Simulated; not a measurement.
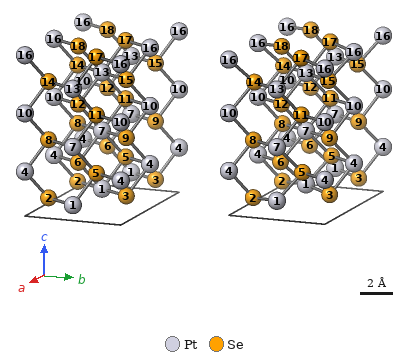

Two geometries of a slab of composition PtSe2 (cut from the P-3m1 phase), drawn at one scale. One is the start of a relaxation, the other its converged end. The picture is a ball-and-stick view of the 2 × 1 repeat of the cell, outlined in the plane, without the vacuum, seen slightly off an axis.

Theory: DFT PBEsol, scalar-relativistic, plane waves, PAW. (plane-wave cutoff 420 eV; k-point mesh 7 × 6 × 1; occupations gaussian; smearing width 0.1 eV; no spin polarisation; dipole correction; atoms relaxed in a fixed cell; force threshold 0.02 eV/Å; at most 60 steps)

Which one is relaxed?

Answer. The right one is the relaxed one. Case: (1 1 0) slab, atoms relaxed. The slab is the (1 1 0) face of PtSe2. The largest moves relative to the structure's centre, 0.28 Å, are those of Pt1 and Pt16. Pt16 goes along the normal (−c). By element the largest moves are Pt 0.28 Å, Se 0.15 Å. The lattice vectors keep their values. Some distances before and after: Pt16–Se17 2.514 → 2.394 Å, Pt1–Se5 2.514 → 2.441 Å, Pt7–Se11 2.514 → 2.567 Å, Pt10–Se14 2.514 → 2.555 Å. Bond angles that change, for instance: Se5–Pt1–Se6 83.2° → 95.0°, Se2–Pt1–Se3 180.0° → 168.9°, Pt10–Se14–Pt16 96.8° → 87.8°. The energy falls by 0.769 eV per cell of the calculation in 4 geometry steps. Largest force component: 1.5 eV/Å at the start, 0.0067 eV/Å at the end.

The PBEsol relaxation behind this (18 atoms in its input) took 23 min on 2 threads of Arm Neoverse V2, with a peak memory of 3.1 GiB. Launch command: `dft run input.yaml --threads 2 --pin off --max-ram 5120MiB --backend cpu --events-out ev --progress --plain --runs-dir out`. The host was shared with other jobs. The program was a development build.
